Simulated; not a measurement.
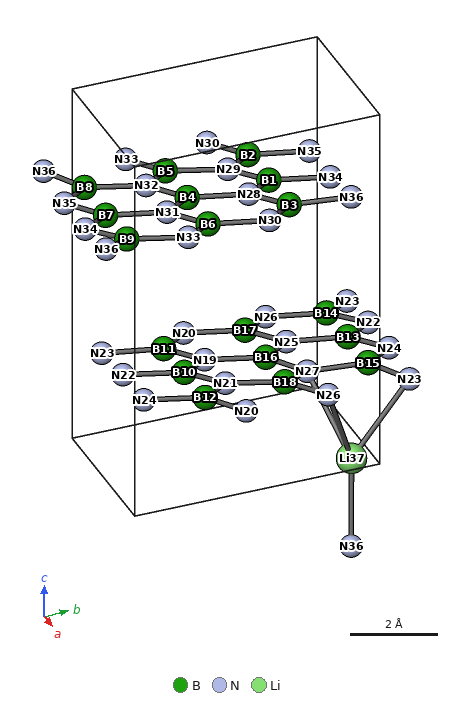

Figure 1. The input geometry (ball-and-stick view of the cell of the calculation, seen slightly off an axis; bonded neighbours outside the cell are drawn too; atoms are numbered from 1 in the order of the input). An atom can appear more than once, as a periodic image.

# Geometry relaxation, with input and output: LiB18N18 (charge +1) (part 1 of 3)

The run: geometry relaxation of LiB18N18 (defect cell, 37 atoms in the cell, total charge +1). Method and program: DFT PBE, scalar-relativistic, plane waves, PAW, no spin polarisation.

The structure derives from a Materials Project entry. It belongs to a series of runs on one base structure; here: Li interstitial, charge +1, atoms relaxed at the host's cell. Figures and captions count atoms from 1; the log counts them from 0 in places.

### Input file
```yaml
crystal:
  lattice:
    - [3.7682717313, -6.5268380953, 0.0]
    - [-7.5365434625, 0.0, 0.0]
    - [0.0, 0.0, -8.3431560662]
  atoms:
    - { symbol: B, position: [0.4906876148, 0.6772184482, 0.7474550451] }
    - { symbol: B, position: [0.1580429154, 0.6770710669, 0.7463002292] }
    - { symbol: B, position: [0.8235123016, 0.6752887523, 0.7517117988] }
    - { symbol: B, position: [0.4912400453, 0.3439023855, 0.7476455627] }
    - { symbol: B, position: [0.1549394673, 0.3405043756, 0.7493983492] }
    - { symbol: B, position: [0.824143296, 0.343875652, 0.7461385805] }
    - { symbol: B, position: [0.491239781, 1.0109570998, 0.7463196794] }
    - { symbol: B, position: [0.1595423076, 1.0093862989, 0.7523944586] }
    - { symbol: B, position: [0.822453082, 1.0131193038, 0.7522172083] }
    - { symbol: B, position: [0.5115197969, 0.3268436737, 0.2538971786] }
    - { symbol: B, position: [0.1787208695, 0.3278974054, 0.2474599616] }
    - { symbol: B, position: [0.8449223965, 0.3270472136, 0.2563225225] }
    - { symbol: B, position: [0.5113516012, -0.0064943296, 0.2562097751] }
    - { symbol: B, position: [0.1761367757, -0.0075497577, 0.2497625415] }
    - { symbol: B, position: [0.8415148652, -0.0069625696, 0.2557957575] }
    - { symbol: B, position: [0.5104526618, 0.6596499051, 0.2471221514] }
    - { symbol: B, position: [0.1787905287, 0.6596039771, 0.2507619046] }
    - { symbol: B, position: [0.842457581, 0.652632702, 0.2521920234] }
    - { symbol: "N", position: [0.4005830797, 0.437888451, 0.2487219548] }
    - { symbol: "N", position: [0.067218109, 0.4376244257, 0.251007367] }
    - { symbol: "N", position: [0.7335619777, 0.4374659054, 0.2560649665] }
    - { symbol: "N", position: [0.4009004247, 0.1048372127, 0.2558032569] }
    - { symbol: "N", position: [0.0687532145, 0.1033828685, 0.2433566284] }
    - { symbol: "N", position: [0.7334002596, 0.1050317173, 0.2577561842] }
    - { symbol: "N", position: [0.4008469341, 0.7712579402, 0.2508549061] }
    - { symbol: "N", position: [0.0691212042, 0.7714977614, 0.2480432385] }
    - { symbol: "N", position: [0.7364729917, 0.7707260362, 0.2408075091] }
    - { symbol: "N", position: [0.6020043663, 0.5663240899, 0.7488492106] }
    - { symbol: "N", position: [0.2688646608, 0.5662353151, 0.7456182228] }
    - { symbol: "N", position: [0.9356152125, 0.5662948404, 0.7478548415] }
    - { symbol: "N", position: [0.6019919438, 0.2330569449, 0.746968981] }
    - { symbol: "N", position: [0.269488777, 0.2327577306, 0.7491503538] }
    - { symbol: "N", position: [0.9358040581, 0.234830486, 0.7491232572] }
    - { symbol: "N", position: [0.6018146646, 0.8996151374, 0.7482343435] }
    - { symbol: "N", position: [0.2687642772, 0.899444413, 0.7480789377] }
    - { symbol: "N", position: [0.9374838458, 0.8992897218, 0.7659508988] }
    - { symbol: Li, position: [-0.0589513992, -0.1004714184, 0.018020884] }
  host:
    lattice:
      - [2.5121811542, 0.0, 0.0]
      - [-1.2560905771, 2.1756126984, 0.0]
      - [0.0, 0.0, 8.3431560662]
    atoms:
      - { symbol: B, position: [0.3333333333, 0.6666666667, 0.25] }
      - { symbol: B, position: [0.6666666667, 0.3333333333, 0.75] }
      - { symbol: "N", position: [0.3333333333, 0.6666666667, 0.75] }
      - { symbol: "N", position: [0.6666666667, 0.3333333333, 0.25] }
total_charge: 1
basis:
  ecutwfc: 420
  xc_grid: 2
kpoints:
  mp_grid: { grid: [2, 2, 2], shift: [0.0, 0.0, 0.0] }
hamiltonian:
  xc: pbe
scf:
  occupations: { method: gaussian, width: 0.01 }
output:
  forces: true
  stress: false
  eigenvalues: true
  charged_corrections:
    defect_position: [0.0, 0.0, 0.0]
    epsilon: [[5.4678, 0.0, 0.0], [0.0, 5.4678, 0.0], [0.0, 0.0, 2.1413]]
  write_density: true
  write_potential: true
  elf: true
  volumetric_format: npy
relax:
  adjacent_minimum: "off"
  f_tol: 0.025
  max_steps: 45
```

Launched with:
```bash
dft run input.yaml --threads 4 --pin off --max-ram 10240MiB --backend cpu --events-out ev --progress --plain --runs-dir out
```

### Output
```
Engine: dft, aarch64-unknown-linux-gnu
Pseudopotentials: kind: paw
Pseudopotential: B, paw, valence charge 3, recommended cutoff 420 eV (normal), B.paw
Pseudopotential: N, paw, valence charge 5, recommended cutoff 420 eV (normal), N.paw
Pseudopotential: Li, paw, valence charge 3, recommended cutoff 420 eV (normal), Li.paw
Functional definition: PBE
  parameter kappa = 0.804
  parameter beta = 0.06672455060314922
  exchange = pbe_x(kappa = kappa, mu = beta*pi^2/3)
  correlation = pbe_c(beta = beta)
Crystal: 37 atoms, lattice volume = 410.398 Å³
Basis set: ecut = 420 eV, 8031 PW (Γ), exchange–correlation on 108×108×120 points (8 copies of the dense FFT grid, shifted against one another)
Bands: 110, of which v1, the nominal top of the filled ones, is band 73 counted from 1 (72 counted from 0)
Symmetry: 1 space group operations
Space group: P1 (ITA 1), of the structure as read, at distance tolerance 7.4e-5 Å
k-points: 8
Non-local potential: B, projectors of the file, l = 0: 2, l = 1: 2, l = 2: 1
Non-local potential: N, projectors of the file, l = 0: 2, l = 1: 2, l = 2: 1
Non-local potential: Li, projectors of the file, l = 0: 3, l = 1: 2, l = 2: 1
PAW form: soft (Blöchl's): semilocal exchange-correlation on the pseudo side does not see the compensation charge
PAW one-centre angular grid: B, 110 points (default); XC on 64 Gauss nodes
PAW one-centre angular grid: N, 110 points (default); XC on 64 Gauss nodes
PAW one-centre angular grid: Li, 110 points (default); XC on 64 Gauss nodes
Initial density: superposition of atomic densities (neutral atoms scaled as one to the charged cell's electrons: chi_scale 0, normalization atom), corrected by the library's trained network
Initial wavefunctions: pseudopotential atomic-orbital guess
Functional: x = pbe(κ = 0.804, μ = 0.2195149727645171), c = pbe(β = 0.06672455060314922)
SCF iter   1: F=—  HF=-9973.606286 eV  |F-HF|=—  |Δ(HF+E_count)|=         —  Δρ=8.67e-3  dr2=3.29e-1  ethr=1.77e-3  ⟨swp⟩=6.9  Hψ=4325  notcnv=0  defer=128
preconditioner: auto → Resta (q_TF=auto, 2.297 Å⁻¹)  ε∞=3.0  [insulator: Δε(μ)=4.223 eV  Ē_g=15.367 eV  σ=0.010 eV  W_gap=1.00  n_scr=84 (ndim 8)  ℏωp=22.0 eV  f_vac=0.210  D(μ)=0.00/eV (n_scr^D=0)  ε∞_Penn≈3.0]
SCF iter   2: F=—  HF=-9973.526331 eV  |F-HF|=—  |Δ(HF+E_count)|=   8.00e-2  Δρ=3.21e-3  dr2=4.67e-2  ethr=2.25e-4  ⟨swp⟩=2.2  Hψ=1500  notcnv=0  defer=241
SCF iter   3: F=—  HF=-9973.518522 eV  |F-HF|=—  |Δ(HF+E_count)|=   7.81e-3  Δρ=1.30e-3  dr2=1.25e-2  ethr=3.20e-5  ⟨swp⟩=3.6  Hψ=1275  notcnv=0  defer=241
SCF iter   4: F=—  HF=-9973.516533 eV  |F-HF|=—  |Δ(HF+E_count)|=   1.99e-3  Δρ=2.82e-4  dr2=6.38e-4  ethr=8.56e-6  ⟨swp⟩=2.9  Hψ=1326  notcnv=0  defer=241
SCF iter   5: F=—  HF=-9973.516769 eV  |F-HF|=—  |Δ(HF+E_count)|=   2.36e-4  Δρ=1.48e-4  dr2=9.90e-5  ethr=4.37e-7  ⟨swp⟩=2.4  Hψ=1261  notcnv=0  defer=241
SCF iter   6: F=-9973.516756 eV  HF=-9973.516762 eV  |F-HF|=5.70e-6  |Δ(HF+E_count)|=   6.55e-6  Δρ=4.86e-5  dr2=1.23e-5  ethr=1.07e-8  ⟨swp⟩=27.0  Hψ=10943  notcnv=0
SCF 1 converged in 6 iterations: F = -9973.516756 eV  dr2 = 1.23e-5
  greatest PAW one-centre occupation: 1.000 electrons in one spin orbital (limit 2), on the Li atom at site 36 (counted from 0), in its partial waves of l = 0
relax step   1: F+E_penalty+E_count = -9973.51675645 eV  Δ(F+E_penalty+E_count) = +0.000e0 eV  max|allowed force component| = 1.629e0 eV/Å  Δτ_max = 0.0000 Å  (6 SCF iters, dr2 threshold 1.56e-5 eV, accepted)
Initial density: handed on by an earlier stage of this run
Initial wavefunctions: those handed on with the density
iter 1 solved again at ethr=2.38e-5 eV; its pass at ethr=3.10e-3 eV (dr2=3.47e-2 eV) is discarded
SCF iter   1: F=—  HF=-9973.628434 eV  |F-HF|=—  |Δ(HF+E_count)|=         —  Δρ=3.75e-3  dr2=3.58e-2  ethr=2.38e-5  ⟨swp⟩=2.0  Hψ=2565  notcnv=0  defer=241
preconditioner: auto → Resta (q_TF=auto, 2.297 Å⁻¹)  ε∞=3.1  [insulator: Δε(μ)=4.066 eV  Ē_g=15.266 eV  σ=0.010 eV  W_gap=1.00  n_scr=84 (ndim 8)  ℏωp=22.0 eV  f_vac=0.221  D(μ)=0.00/eV (n_scr^D=0)  ε∞_Penn≈3.1]
SCF iter   2: F=—  HF=-9973.622118 eV  |F-HF|=—  |Δ(HF+E_count)|=   6.32e-3  Δρ=1.87e-3  dr2=7.15e-3  ethr=2.38e-5  ⟨swp⟩=2.2  Hψ=1052  notcnv=0  defer=241
SCF iter   3: F=—  HF=-9973.621678 eV  |F-HF|=—  |Δ(HF+E_count)|=   4.40e-4  Δρ=4.65e-4  dr2=6.62e-4  ethr=4.90e-6  ⟨swp⟩=3.0  Hψ=1151  notcnv=0  defer=241
SCF iter   4: F=—  HF=-9973.621638 eV  |F-HF|=—  |Δ(HF+E_count)|=   3.97e-5  Δρ=1.18e-4  dr2=7.09e-5  ethr=6.85e-8  ⟨swp⟩=21.5  Hψ=9176  notcnv=0
SCF iter   5: F=-9973.621654 eV  HF=-9973.621651 eV  |F-HF|=3.28e-6  |Δ(HF+E_count)|=   1.26e-5  Δρ=3.06e-5  dr2=8.12e-6  ethr=4.85e-8  ⟨swp⟩=13.2  Hψ=7458  notcnv=0
SCF 2 converged in 5 iterations: F = -9973.621654 eV  dr2 = 8.12e-6
relax step   2: F+E_penalty+E_count = -9973.62165407 eV  Δ(F+E_penalty+E_count) = -1.049e-1 eV  max|allowed force component| = 9.327e-1 eV/Å  Δτ_max = 0.0507 Å  (5 SCF iters, dr2 threshold 1.00e-4 eV, accepted)
SCF iter   1: F=—  HF=-9973.681102 eV  |F-HF|=—  |Δ(HF+E_count)|=         —  Δρ=4.72e-3  dr2=5.48e-2  ethr=4.94e-4  ⟨swp⟩=4.0  Hψ=2125  notcnv=0  defer=241
preconditioner: auto → Resta (q_TF=auto, 2.297 Å⁻¹)  ε∞=3.1  [insulator: Δε(μ)=4.082 eV  Ē_g=15.264 eV  σ=0.010 eV  W_gap=1.00  n_scr=84 (ndim 8)  ℏωp=22.0 eV  f_vac=0.221  D(μ)=0.00/eV (n_scr^D=0)  ε∞_Penn≈3.1]
SCF iter   2: F=—  HF=-9973.672021 eV  |F-HF|=—  |Δ(HF+E_count)|=   9.08e-3  Δρ=2.43e-3  dr2=1.39e-2  ethr=3.75e-5  ⟨swp⟩=2.0  Hψ=1066  notcnv=0  defer=249
SCF iter   3: F=—  HF=-9973.670477 eV  |F-HF|=—  |Δ(HF+E_count)|=   1.54e-3  Δρ=5.87e-4  dr2=1.23e-3  ethr=9.53e-6  ⟨swp⟩=2.9  Hψ=1221  notcnv=0  defer=251
SCF iter   4: F=—  HF=-9973.670229 eV  |F-HF|=—  |Δ(HF+E_count)|=   2.48e-4  Δρ=1.35e-4  dr2=6.96e-5  ethr=8.44e-7  ⟨swp⟩=2.0  Hψ=1187  notcnv=0  defer=251
SCF iter   5: F=-9973.670255 eV  HF=-9973.670252 eV  |F-HF|=3.01e-6  |Δ(HF+E_count)|=   2.25e-5  Δρ=3.07e-5  dr2=5.64e-6  ethr=3.72e-8  ⟨swp⟩=22.4  Hψ=8530  notcnv=0
SCF 3 converged in 5 iterations: F = -9973.670255 eV  dr2 = 5.64e-6
  Residual-converged pass: ⟨swp⟩=1.1  Hψ=913  notcnv=0  max |occ|·‖R‖ = 7.0e-9 eV (tolerance 1.0e-8 eV)  dr2=5.64e-6  dr2_onsite=7.81e-8  max |Δocc| = 0.0e0
relax step   3: F+E_penalty+E_count = -9973.67025479 eV  Δ(F+E_penalty+E_count) = -4.860e-2 eV  max|allowed force component| = 3.898e-2 eV/Å  Δτ_max = 0.1040 Å  (5 SCF iters, dr2 threshold 5.44e-5 eV, accepted)
iter 1 solved again at ethr=3.87e-9 eV; its pass at ethr=3.10e-3 eV (dr2=5.64e-6 eV) is discarded
SCF iter   1: F=—  HF=-9973.670188 eV  |F-HF|=—  |Δ(HF+E_count)|=         —  Δρ=3.07e-5  dr2=5.64e-6  ethr=3.87e-9  ⟨swp⟩=1.0  Hψ=2096  notcnv=0  defer=49
preconditioner: auto → Resta (q_TF=auto, 2.297 Å⁻¹)  ε∞=3.1  [insulator: Δε(μ)=4.086 eV  Ē_g=15.264 eV  σ=0.010 eV  W_gap=1.00  n_scr=84 (ndim 8)  ℏωp=22.0 eV  f_vac=0.221  D(μ)=0.00/eV (n_scr^D=0)  ε∞_Penn≈3.1]
SCF iter   2: F=—  HF=-9973.670254 eV  |F-HF|=—  |Δ(HF+E_count)|=   6.58e-5  Δρ=1.83e-5  dr2=2.25e-6  ethr=3.86e-9  ⟨swp⟩=2.0  Hψ=1233  notcnv=0  defer=49
SCF iter   3: F=—  HF=-9973.670256 eV  |F-HF|=—  |Δ(HF+E_count)|=   1.99e-6  Δρ=9.68e-6  dr2=4.42e-7  ethr=1.54e-9  ⟨swp⟩=2.0  Hψ=1203  notcnv=0  defer=49
SCF iter   4: F=-9973.670256 eV  HF=-9973.670256 eV  |F-HF|=2.03e-8  |Δ(HF+E_count)|=   1.16e-7  Δρ=1.45e-6  dr2=9.79e-9  ethr=6.85e-11  ⟨swp⟩=9.6  Hψ=5696  notcnv=0
SCF 4 converged in 4 iterations: F = -9973.670256 eV  dr2 = 9.79e-9
relax step   4: F+E_penalty+E_count = -9973.67025587 eV  Δ(F+E_penalty+E_count) = -1.073e-6 eV  max|allowed force component| = 3.949e-2 eV/Å  Δτ_max = 0.0000 Å  (4 SCF iters, accepted)
SCF iter   1: F=—  HF=-9973.672195 eV  |F-HF|=—  |Δ(HF+E_count)|=         —  Δρ=1.81e-3  dr2=5.55e-3  ethr=3.57e-5  ⟨swp⟩=3.0  Hψ=1745  notcnv=0  defer=251
preconditioner: auto → Resta (q_TF=auto, 2.297 Å⁻¹)  ε∞=3.1  [insulator: Δε(μ)=4.082 eV  Ē_g=15.265 eV  σ=0.010 eV  W_gap=1.00  n_scr=84 (ndim 8)  ℏωp=22.0 eV  f_vac=0.221  D(μ)=0.00/eV (n_scr^D=0)  ε∞_Penn≈3.1]
SCF iter   2: F=—  HF=-9973.671325 eV  |F-HF|=—  |Δ(HF+E_count)|=   8.70e-4  Δρ=9.72e-4  dr2=1.55e-3  ethr=3.80e-6  ⟨swp⟩=1.0  Hψ=1016  notcnv=0  defer=251
SCF iter   3: F=—  HF=-9973.671101 eV  |F-HF|=—  |Δ(HF+E_count)|=   2.24e-4  Δρ=7.69e-5  dr2=1.56e-5  ethr=1.06e-6  ⟨swp⟩=2.8  Hψ=1229  notcnv=0  defer=251
SCF iter   4: F=—  HF=-9973.670995 eV  |F-HF|=—  |Δ(HF+E_count)|=   1.06e-4  Δρ=3.11e-5  dr2=2.86e-6  ethr=1.07e-8  ⟨swp⟩=2.0  Hψ=1232  notcnv=0  defer=251
SCF iter   5: F=—  HF=-9973.670995 eV  |F-HF|=—  |Δ(HF+E_count)|=   2.07e-7  Δρ=1.10e-5  dr2=4.19e-7  ethr=1.96e-9  ⟨swp⟩=2.0  Hψ=1126  notcnv=0  defer=251
SCF iter   6: F=-9973.670996 eV  HF=-9973.670996 eV  |F-HF|=8.19e-10  |Δ(HF+E_count)|=   1.27e-7  Δρ=3.47e-6  dr2=4.23e-8  ethr=6.85e-11  ⟨swp⟩=17.2  Hψ=6847  notcnv=0
SCF 5 converged in 6 iterations: F = -9973.670996 eV  dr2 = 4.23e-8
relax step   5: F+E_penalty+E_count = -9973.67099551 eV  Δ(F+E_penalty+E_count) = -7.396e-4 eV  max|allowed force component| = 2.609e-2 eV/Å  Δτ_max = 0.0084 Å  (6 SCF iters, accepted)
```

The PBE relaxation behind this (37 atoms in its input) took 47 s on 4 threads of Arm Neoverse V2, with a peak memory of 1.4 GiB. The machine was shared, and the program was a development build.
